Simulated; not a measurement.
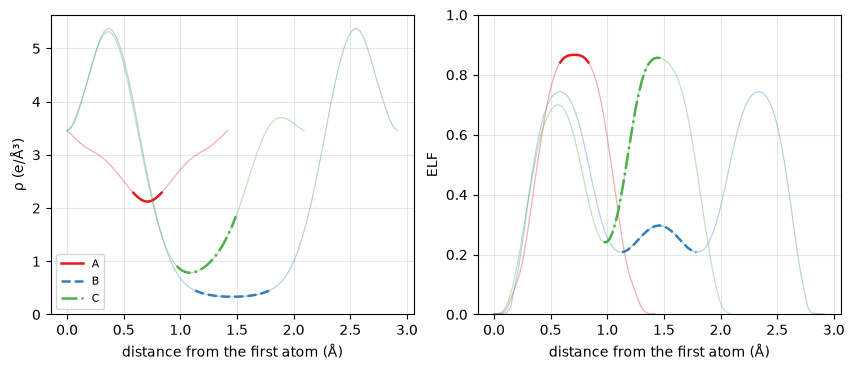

Figure. WN₂. Valence electron density and ELF along straight lines between neighbouring atoms. Thin, pale parts lie inside the atomic spheres.

Space group P-6m2; a cell that goes back to a database of computed crystals (as listed there, or changed since), not necessarily the ambient phase; computed pressure about −8 GPa in this cell.

Computed with an electronic-structure code, Kohn-Sham DFT of a periodic cell, HSE06, built-in PAW.

In a PAW calculation such maps are meaningful between the atoms, not at the nuclei.

**Which curve belongs to which contact (N–N, W–N and W–W)? The first atom named is at distance zero.**

Curve A: N–N (1.42 Å): the density is about 2.1 e/Å³ at the midpoint; the ELF peaks at about 0.85 between the atoms; a covalent bond. Curve B: W–W (2.92 Å): the density is about 0.33 e/Å³ at the midpoint; the ELF is about 0.30 at the midpoint (no localised pair shows between them). Curve C: W–N (2.09 Å): ρ at the midpoint is about 0.8 e/Å³; the ELF peaks at about 0.85 in the valence shell of N, 0.7 Å from its nucleus, and is about 0.25 at the midpoint.

Run time: the HSE06 band structure behind this (3 atoms in its input) needed 60 s of wall time on one NVIDIA H100 GPU, with 2 threads of AMD EPYC 7R13 (Zen 3). The host was shared, and the program was a development build.
